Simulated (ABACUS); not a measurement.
**A series of single points on GaSe**

System: GaSe (4 atoms in the cell).
Method: Kohn-Sham DFT of a periodic cell, PBE, PseudoDojo NC SR 0.4.1 PBE standard, no spin polarisation (ABACUS 3.10.1).

The 5 runs differ only in the geometry, by an even scaling of the cell at fixed fractional positions. The structure derives from a Materials Project entry.

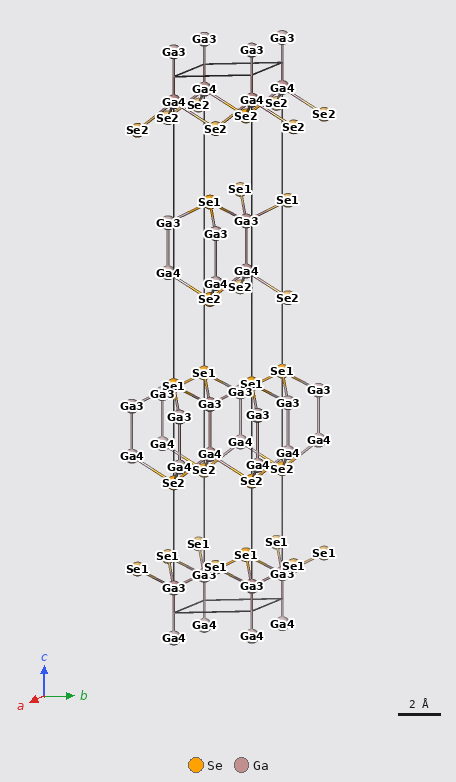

Figure 1. The structure of run 3 (ball-and-stick view of the cell 3 times as large as that of the calculation, set on its symmetry axes, seen slightly off an axis; neighbours outside the cell are drawn fainter; atoms are numbered from 1 in the order of the input).

### The input of run 3
```
INPUT_PARAMETERS
suffix              GaSe
calculation         scf
basis_type          pw
pseudo_dir          ./
symmetry            1
dft_functional      pbe
ecutwfc             87
pseudo_rcut         10
nspin               1
nbands              35
ks_solver           dav
smearing_method     fd
smearing_sigma      0.00367493
scf_thr             1e-08
scf_nmax            100
mixing_type         broyden
mixing_beta         0.7
cal_force           1
cal_stress          1
kpar                4
```

### File STRU of run 3
```
ATOMIC_SPECIES
Se 78.9710 Se.upf
Ga 69.7230 Ga.upf

LATTICE_CONSTANT
1.8897261246

LATTICE_VECTORS
1.8744248482 1.0821996907 8.6462760727
-1.8744248482 1.0821996907 8.6462760727
0.0000000000 -2.1643993814 8.6462760727

ATOMIC_POSITIONS
Direct

Se
0.0
2
0.5759746700 0.5759746700 0.5759746700 1 1 1
0.7576723700 0.7576723700 0.7576723700 1 1 1

Ga
0.0
2
0.9535395200 0.9535395200 0.9535395200 1 1 1
0.0468134400 0.0468134400 0.0468134400 1 1 1
```

### File KPT of run 3
```
K_POINTS
0
Gamma
8 8 8 0 0 0
```

Command:
```bash
OMP_NUM_THREADS=1 mpirun -np 4 abacus > log
```

Run 4 differs from it as follows:
```diff
-1.8744248482 1.0821996907 8.6462760727
--1.8744248482 1.0821996907 8.6462760727
-0.0000000000 -2.1643993814 8.6462760727
+1.8870902652 1.0895120726 8.7046986292
+-1.8870902652 1.0895120726 8.7046986292
+0.0000000000 -2.1790241452 8.7046986292
```

### Results, with one run withheld

| run | volume per atom (Å³) | free energy per atom, from the lowest run given (meV) | pressure (GPa) | gap on the mesh (eV) |
| --- | --- | --- | --- | --- |
| 1 | 25.235 | 43.72 | 5.98 | 1.62 |
| 2 | 25.772 | 26.20 | 4.50 | 1.52 |
| 3 | 26.308 | 13.39 | 3.17 | 1.43 |
| 4 | 26.845 | ? | ? | ? |
| 5 | 27.382 | 0.00 | 0.90 | 1.26 |

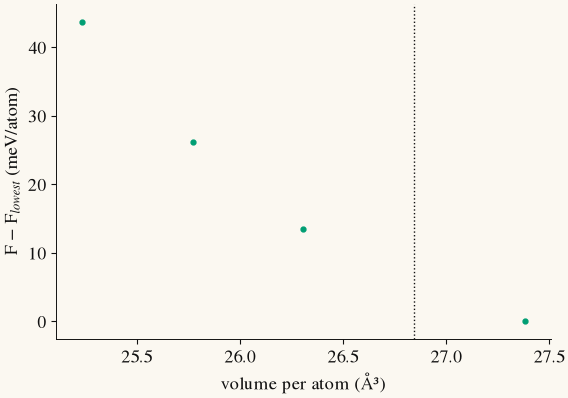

Figure 2. Free energy per atom of the runs given; the dotted line marks run 4.

Estimate the energy of run 4 from the others.

A quadratic polynomial in V^(−2/3) (the Birch–Murnaghan form), fitted to the 4 runs given, misses them by at most 0.01 meV per atom. With x = V^(−2/3) − 0.11349 Å⁻², it reads F = 16.585 + 7647.7 x + 8.1738e+05 x² (meV per atom). At run 4 it gives 4.77 meV per atom, and the run itself gives 4.80. The slope of the fit gives a pressure −dF/dV of 1.98 GPa there, and the run prints 1.97 GPa. The fit has no minimum inside this range. The gap on the mesh goes, without turning, from 1.62 eV in run 1 to 1.26 eV in run 5; run 4 has 1.34 eV. These are gaps of this functional on this mesh, which can miss the band edges; they aren't the measured gap.

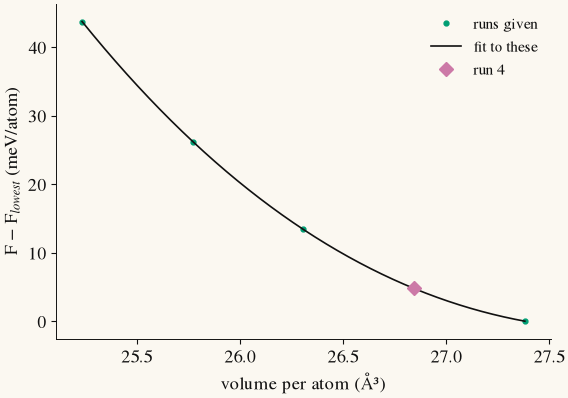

Figure 3. The fit and the withheld run.

### Some lines of the output (run 4)
```
[...]
                             Volume (A^3) = 107.381
 E_Fermi        0.5081752080         6.9140784108
 E_Fermi        0.5283581760         7.1886817785
 E_Fermi        0.5287485474         7.1939930532
 E_Fermi        0.5323888609         7.2435220604
 E_Fermi        0.5326645842         7.2472734675
 E_Fermi        0.5329018857         7.2505021208
 E_Fermi        0.5330038771         7.2518897849
 E_KS(sigma->0) -791.0075487632      -10762.2098241924
 E_Fermi        0.5330032670         7.2518814834
 final etot is -10762.209824 eV
 EFERMI = 7.2518814834 eV
 TOTAL-PRESSURE: 19.736080 KBAR
 !FINAL_ETOT_IS -10762.2098242041392950 eV
```

Time and hardware: 5 timed runs behind this (PBE equation of state; inputs of 4 atoms) needed 2.9 to 7 min of wall time each (median 3 min), on 4 MPI ranks of AMD EPYC 9R45 (Zen 5). The hosts were shared with other jobs.
